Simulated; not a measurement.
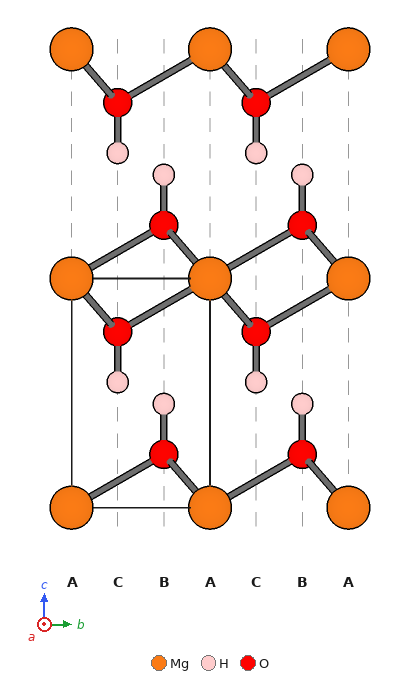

Projection along an edge of the hexagonal mesh, stacking direction c upwards. The dashed lines mark the three columns A (0, 0), B (1/3, 2/3) and C (2/3, 1/3). The sequence starts with the first layer at or above the cell's origin.

MgH₂O₂ (space group P-3m1, No. 164): the end point of a relaxation with the program, DFT LDA, scalar-relativistic, plane waves, PAW.

> Read off the stacking sequence over one period.

Mg(A) – O(B) – H(B) – H(C) – O(C) (five layers in 4.44 Å).

The LDA cell relaxation behind this (5 atoms in its input) took 35 s of wall time on one thread of Arm Neoverse N1. The host was shared, so the time is rough. The program was a development build.
